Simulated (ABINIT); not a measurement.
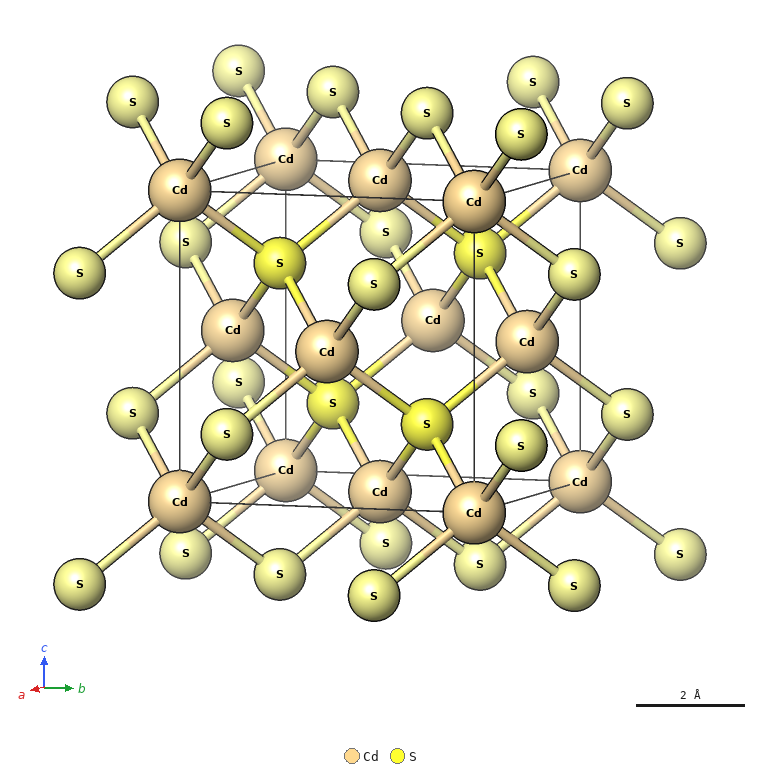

The input geometry (ball-and-stick view of the cell 4 times as large as that of the calculation, set on its symmetry axes, seen slightly off an axis; neighbours outside the cell are drawn fainter). Near neighbours in the crystal (not all of them lie inside the picture): Cd has 4 S at 2.53 Å; S has 4 Cd at 2.53 Å.

CdS: effective mass calculation (part 1 of 3)

CdS (F-43m, 2 atoms in the cell), computed with Kohn-Sham DFT of a periodic cell, PBE, spin-orbit coupling, unnamed-code PAW PBE default generated set, frozen core, no spin polarisation (ABINIT 10.8.3).

The structure derives from an entry of the Crystallography Open Database.

### Log
```
.Version 10.8.3 of ABINIT
 DATASET    1 : space group F2 3 (#196); Bravais cF (face-center cubic)
================================================================================
 Values of the parameters that define the memory need for DATASET  1.
     intxc =       0    ionmov =       0      iscf =      17    lmnmax =      26
     lnmax =       8     mgfft =      30  mpssoang =       4    mqgrid =    3001
     natom =       2  nloc_mem =       2    nspden =       1   nspinor =       2
    nsppol =       1      nsym =      12    n1xccc =       1    ntypat =       2
    occopt =       1   xclevel =       2
       mpw =         869          nfft =       27000          nkpt =          25
 PAW method is used; the additional fine FFT grid is defined by:
   mgfftf=        40    nfftf =     64000
================================================================================
================================================================================

 DATASET    2 : space group F2 3 (#196); Bravais cF (face-center cubic)
================================================================================
 Values of the parameters that define the memory need for DATASET  2.
     intxc =       0    ionmov =       0      iscf =      -2    lmnmax =      26
     lnmax =       8     mgfft =      30  mpssoang =       4    mqgrid =    3001
     natom =       2  nloc_mem =       2    nspden =       1   nspinor =       2
    nsppol =       1      nsym =      12    n1xccc =       1    ntypat =       2
    occopt =       1   xclevel =       2
       mpw =         869          nfft =       27000          nkpt =           1
 PAW method is used; the additional fine FFT grid is defined by:
   mgfftf=        40    nfftf =     64000
================================================================================
================================================================================

 DATASET    3 : space group F2 3 (#196); Bravais cF (face-center cubic)
================================================================================
 Values of the parameters that define the memory need for DATASET  3 (RF).
     intxc =       0      iscf =      -3    lmnmax =      26     lnmax =       8
     mgfft =      30  mpssoang =       4    mqgrid =    3001     natom =       2
  nloc_mem =       2    nspden =       1   nspinor =       2    nsppol =       1
      nsym =      12    n1xccc =       1    ntypat =       2    occopt =       1
   xclevel =       2
      nfft =       27000          nkpt =           1
================================================================================
================================================================================

--------------------------------------------------------------------------------
------------- Echo of variables that govern the present computation ------------
--------------------------------------------------------------------------------
 -outvars: echo values of preprocessed input variables --------
            acell      1.8897261259E+00  1.8897261259E+00  1.8897261259E+00 Bohr
              amu      1.12411000E+02  3.20660000E+01
           diemac      6.00000000E+00
             ecut      1.40000000E+01 Hartree
           getden1          0
           getden2          1
           getden3          1
           getwfk1          0
           getwfk2          0
           getwfk3          2
             iscf1         17
             iscf2         -2
             iscf3         -3
              ixc          11
           jdtset        1    2    3
           kptopt1          4
           kptopt2          0
           kptopt3          0
         kptrlatt        6    0    0      0    6    0      0    0    6
          kptrlen1     4.67656631E+01
          kptrlen2     3.00000000E+01
          kptrlen3     3.00000000E+01
            natom           2
            nband1         26
            nband2         32
            nband3         32
           nbdbuf1          0
           nbdbuf2          2
           nbdbuf3          2
           ndtset           3
            ngfft          30      30      30
          ngfftdg          40      40      40
             nkpt1         25
             nkpt2          1
             nkpt3          1
             nqpt1          0
             nqpt2          0
             nqpt3          1
          nspinor           2
            nstep1         80
            nstep2        200
            nstep3        200
             nsym          12
           ntypat           2
        optdriver1          0
        optdriver2          0
        optdriver3          1
        pawcpxocc           2
        pawecutdg      2.80000000E+01 Hartree
          pawovlp      3.0000000000E+01
        pawspnorb           1
         pawxcdev           0
           prtden1          1
           prtden2          1
           prtden3          0
        prtebands           0
           prteig           0
            prtwf1          0
            prtwf2          1
            prtwf3          0
           rfelfd1          0
           rfelfd2          0
           rfelfd3          2
            rprim      0.0000000000E+00  2.9165000000E+00  2.9165000000E+00
                       2.9165000000E+00  0.0000000000E+00  2.9165000000E+00
                       2.9165000000E+00  2.9165000000E+00  0.0000000000E+00
           shiftk1     0.00000000E+00  0.00000000E+00  0.00000000E+00
           shiftk2     5.00000000E-01  5.00000000E-01  5.00000000E-01
           shiftk3     5.00000000E-01  5.00000000E-01  5.00000000E-01
          spgroup         196
           tolvrs1     1.00000000E-11
           tolvrs2     0.00000000E+00
           tolvrs3     0.00000000E+00
           tolwfr1     0.00000000E+00
           tolwfr2     1.00000000E-20
           tolwfr3     1.00000000E-20
            typat      1  2
           useylm           1
           xangst      0.0000000000E+00  0.0000000000E+00  0.0000000000E+00
                       4.3747500000E+00  4.3747500000E+00  4.3747500000E+00
            xcart      0.0000000000E+00  0.0000000000E+00  0.0000000000E+00
                       8.2670793693E+00  8.2670793693E+00  8.2670793693E+00
             xred      0.0000000000E+00  0.0000000000E+00  0.0000000000E+00
                       7.5000000000E-01  7.5000000000E-01  7.5000000000E-01
            znucl       48.00000   16.00000

================================================================================

 chkinp: Checking input parameters for consistency, jdtset=   1.

 chkinp: Checking input parameters for consistency, jdtset=   2.

 chkinp: Checking input parameters for consistency, jdtset=   3.

================================================================================
== DATASET  1 ==================================================================

--- !DatasetInfo
iteration_state: {dtset: 1, }
dimensions: {natom: 2, nkpt: 25, mband: 26, nsppol: 1, nspinor: 2, nspden: 1, mpw: 869, }
cutoff_energies: {ecut:  14.0, pawecutdg:  28.0, }
electrons: {nelect:   2.60000000E+01, charge:   0.00000000E+00, occopt:   1.00000000E+00, tsmear:   1.00000000E-02, }
meta: {optdriver: 0, ionmov: 0, optcell: 0, iscf: 17, paral_kgb: 0, }
...

 Exchange-correlation functional for the present dataset will be:
  GGA: Perdew-Burke-Ernzerhof functional - ixc=11
  J.P.Perdew, K.Burke, M.Ernzerhof, PRL 77, 3865 (1996)

 Real(R)+Recip(G) space primitive vectors, cartesian coordinates (Bohr,Bohr^-1):
 R(1)=  0.0000000  5.5113862  5.5113862  G(1)= -0.0907213  0.0907213  0.0907213
 R(2)=  5.5113862  0.0000000  5.5113862  G(2)=  0.0907213 -0.0907213  0.0907213
 R(3)=  5.5113862  5.5113862  0.0000000  G(3)=  0.0907213  0.0907213 -0.0907213
 Unit cell volume ucvol=  3.3482088E+02 bohr^3
 Angles (23,13,12)=  6.00000000E+01  6.00000000E+01  6.00000000E+01 degrees

 Coarse grid specifications (used for wave-functions):

 getcut: wavevector=  0.0000  0.0000  0.0000  ngfft=  30  30  30
         ecut(hartree)=     14.000   => boxcut(ratio)=   2.28770

 getcut : COMMENT -
  Note that boxcut > 2.2 ; recall that boxcut=Gcut(box)/Gcut(sphere) = 2
  is sufficient for exact treatment of convolution.
  Such a large boxcut is a waste : you could raise ecut
  e.g. ecut=   18.317433 Hartrees makes boxcut=2

 Fine grid specifications (used for densities):

 getcut: wavevector=  0.0000  0.0000  0.0000  ngfft=  40  40  40
         ecut(hartree)=     28.000   => boxcut(ratio)=   2.15447

--- Pseudopotential description ------------------------------------------------
- pspini: atom type   1  psp file is ./Cd.GGA_PBE-dft.xml
 Pseudopotential format is: paw10
 basis_size (lnmax)=  8 (lmn_size= 26), orbitals=   0   0   0   1   1   2   2   3
 Spheres core radius: rc_sph= 2.63805767
 Shapefunction is NUMERIC type: directly read from atomic data file
 Radius for shape functions =  2.63805767
 Compensation charge density is not taken into account in XC energy/potential

- pspini: atom type   2  psp file is ./S.GGA_PBE-dft.xml
 Pseudopotential format is: paw10
 basis_size (lnmax)=  6 (lmn_size= 18), orbitals=   0   0   1   1   2   2
 Spheres core radius: rc_sph= 2.49065903
 Shapefunction is NUMERIC type: directly read from atomic data file
 Radius for shape functions =  2.49065903
 Compensation charge density is not taken into account in XC energy/potential

   1.79606741E+03                                ecore*ucvol(ha*bohr**3)
--------------------------------------------------------------------------------

================================================================================

--- !BeginCycle
iteration_state: {dtset: 1, }
solver: {iscf: 17, nstep: 80, nline: 4, wfoptalg: 10, }
tolerances: {tolvrs: 1.00E-11, }
...

     iter   Etot(hartree)      deltaE(h)  residm     nres2
 ETOT  1  -177.97547223597    -1.780E+02 4.116E+00 8.122E+00
 ETOT  2  -179.17746648487    -1.202E+00 2.359E-02 1.057E+01
 ETOT  3  -179.15513962507     2.233E-02 1.826E-03 2.176E+00
 ETOT  4  -179.15122269726     3.917E-03 4.087E-04 1.189E-01
 ETOT  5  -179.15114981356     7.288E-05 6.378E-05 6.406E-03
 ETOT  6  -179.15117509176    -2.528E-05 4.585E-06 1.151E-03
 ETOT  7  -179.15118466680    -9.575E-06 1.960E-06 4.829E-05
 ETOT  8  -179.15118550966    -8.429E-07 1.572E-07 2.099E-05
 ETOT  9  -179.15118554315    -3.349E-08 1.068E-07 5.880E-07
 ETOT 10  -179.15118554349    -3.358E-10 1.316E-08 4.492E-08
 ETOT 11  -179.15118554347     1.572E-11 1.105E-09 2.873E-09
 ETOT 12  -179.15118554348    -9.493E-12 4.875E-10 1.586E-10
 ETOT 13  -179.15118554349    -1.486E-11 8.540E-11 1.446E-11
 ETOT 14  -179.15118554350    -2.160E-12 3.513E-11 8.769E-13

 At SCF step   14       nres2   =  8.77E-13 < tolvrs=  1.00E-11 =>converged.

 Cartesian components of stress tensor (hartree/bohr^3)
  sigma(1 1)= -9.45623300E-05  sigma(3 2)=  0.00000000E+00
  sigma(2 2)= -9.45623300E-05  sigma(3 1)=  0.00000000E+00
  sigma(3 3)= -9.45623300E-05  sigma(2 1)=  0.00000000E+00

--- !ResultsGS
iteration_state: {dtset: 1, }
comment   : Summary of ground state results
lattice_vectors:
- [  0.0000000,   5.5113862,   5.5113862, ]
- [  5.5113862,   0.0000000,   5.5113862, ]
- [  5.5113862,   5.5113862,   0.0000000, ]
lattice_lengths: [   7.79428,    7.79428,    7.79428, ]
lattice_angles: [ 60.000,  60.000,  60.000, ] # degrees, (23, 13, 12)
lattice_volume:   3.3482088E+02
convergence: {deltae: -2.160E-12, res2:  8.769E-13, residm:  3.513E-11, diffor: null, }
etotal    :  -1.79151186E+02
entropy   :   0.00000000E+00
fermie    :   4.82395996E-02
cartesian_stress_tensor: # hartree/bohr^3
- [ -9.45623300E-05,   0.00000000E+00,   0.00000000E+00, ]
- [  0.00000000E+00,  -9.45623300E-05,   0.00000000E+00, ]
- [  0.00000000E+00,   0.00000000E+00,  -9.45623300E-05, ]
pressure_GPa:   2.7821E+00
xred      :
- [  0.0000E+00,   0.0000E+00,   0.0000E+00, Cd]
- [  7.5000E-01,   7.5000E-01,   7.5000E-01,  S]
cartesian_forces: # hartree/bohr
- [ -0.00000000E+00,  -0.00000000E+00,  -0.00000000E+00, ]
- [ -0.00000000E+00,  -0.00000000E+00,  -0.00000000E+00, ]
force_length_stats: {min:   0.00000000E+00, max:   0.00000000E+00, mean:   0.00000000E+00, }
...

 Integrated electronic density in atomic spheres:
 ------------------------------------------------
 Atom  Sphere_radius  Integrated_density
    1        2.63806         18.79085741
    2        2.49066          5.40759229

================================================================================

 ----iterations are completed or convergence reached----

 Mean square residual over all n,k,spin=   75.324E-15; max=  35.134E-12
 reduced coordinates (array xred) for    2 atoms
       0.000000000000      0.000000000000      0.000000000000
       0.750000000000      0.750000000000      0.750000000000
 rms dE/dt=  0.0000E+00; max dE/dt=  0.0000E+00; dE/dt below (all hartree)
    1       0.000000000000      0.000000000000      0.000000000000
    2       0.000000000000      0.000000000000      0.000000000000

 cartesian coordinates (angstrom) at end:
    1      0.00000000000000     0.00000000000000     0.00000000000000
    2      4.37475000000000     4.37475000000000     4.37475000000000

 cartesian forces (hartree/bohr) at end:
    1     -0.00000000000000    -0.00000000000000    -0.00000000000000
    2     -0.00000000000000    -0.00000000000000    -0.00000000000000
 frms,max,avg= 0.0000000E+00 0.0000000E+00   0.000E+00  0.000E+00  0.000E+00 h/b
```

Timing: the ABINIT run behind this (2 atoms in its input) took 2.6 min of wall time on one thread of Arm Neoverse N1. The command was `abinit run.abi > log 2>&1`. The host was shared with other jobs.
